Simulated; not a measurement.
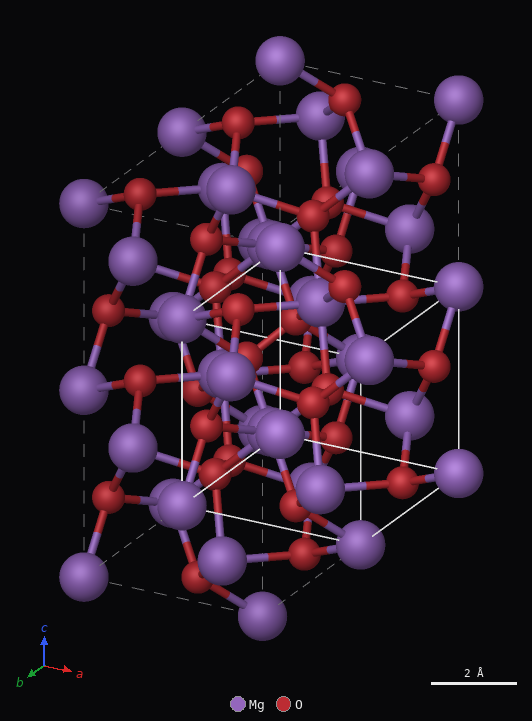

A ball-and-stick rendering, viewed from a general direction. The conventional unit cell (solid box) is repeated to 1×2×2 cells.

MgO₂, space group Pa-3 (No. 205), a = 4.83 Å, b = 4.83 Å, c = 4.83 Å, α = 90.00°, β = 90.00°, γ = 90.00°.

Run with DFT, r2SCAN, plane waves, PAW and these settings: a cutoff energy of 500 eV, a 6×6×6 k-point mesh, no spin polarisation.

**Is the electronic structure metallic or gapped?**

An insulator at this level, with a gap of 4.69 eV, indirect; the smallest direct gap is 4.82 eV.

**Under what pressure is the structure?**

The computed pressure is 0.0 GPa, close to zero.

The structure was taken from a structure listed in the Materials Project. Earlier steps of the study may have refined or changed the cell and positions. It went into a calculation with the program.

Run time: the r2SCAN single point behind this (12 atoms in its input) took 19 s of wall time on 4 threads of Intel Xeon at 2.5 GHz (Skylake/Cascade Lake), with a peak memory of 0.7 GiB. The host was shared, so the time is rough. The program was a development build.
